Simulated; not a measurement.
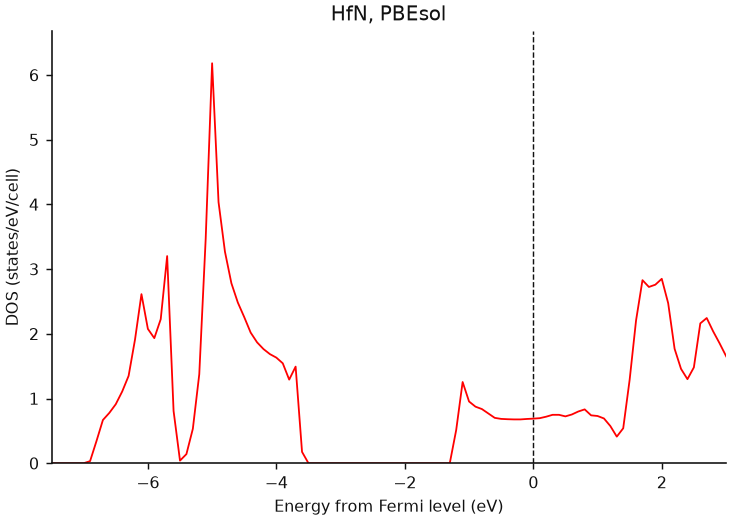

Density of states. Energies are counted from the Fermi level.

The material is zincblende HfN, space group F-43m, 2 atoms in the primitive cell; cubic a = 4.910 Å.

Computed with an electronic-structure code: PBEsol, all-electron LAPW, no spin polarisation, no spin-orbit coupling, 9×9×9 k mesh in the self-consistent step, Fermi-Dirac smearing of 0.05 eV.

> What is the density of states at the Fermi level?

It is a metal. The density of states at the Fermi level is about 0.69 per eV and cell (mean within 0.25 eV), or 0.35 per atom.

The density of states comes from the program's own step for it, whose mesh and broadening can differ from those of the self-consistent step. Spin-orbit coupling is left out, which matters for Hf. The cell is at −5 GPa in this functional. The usual form of HfN is rocksalt.

Run time: the run behind this (2 atoms in its input) needed 41 s on one thread of Intel Xeon at 2.5 GHz (Skylake/Cascade Lake), with a peak memory of 0.34 GiB. The host was shared, so the time is rough. The program was a development build.
